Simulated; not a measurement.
Crystal: Al, the end point of a relaxation with DFT, PBEsol, plane waves (420 eV) with PAW, scalar-relativistic; the starting structure was generated, so it need not be a known form of this composition.

```
CELL_PARAMETERS angstrom
2.85748 0.00000 0.00000
-1.42874 2.47465 0.00000
0.00000 0.00000 4.61038
ATOMIC_POSITIONS crystal
Al 0.33333 0.66667 0.25000
Al 0.66667 0.33333 0.75000
```

What does its first Brillouin zone look like, and which path through it is standard?

It has a primitive hexagonal lattice (hP; extended symbol hP2). The zone is a hexagonal prism in its combinatorial type: 8 faces (6 with 4 edges, 2 with 6 edges), 18 edges, 12 vertices. Path: Γ–M–K–Γ–A–L–H–A | L–M | H–K.

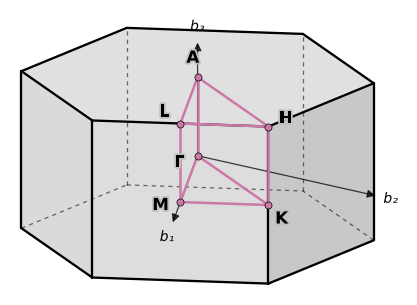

Labels and path follow the convention of Hinuma et al. (2017), as computed by seekpath; the arrows show the directions of the reciprocal primitive vectors b₁, b₂, b₃, in which coordinates are given; lengths include the factor 2π.

```csv
point,k₁,k₂,k₃,length of k (1/Å)
Γ,0,0,0,0.000
A,0,0,1/2,0.681
K,1/3,1/3,0,1.466
H,1/3,1/3,1/2,1.617
M,1/2,0,0,1.270
L,1/2,0,1/2,1.441
```

The PBEsol relaxation behind this (2 atoms in its input) took 2.9 s of wall time on 2 threads (processor not recorded). The program was a development build.
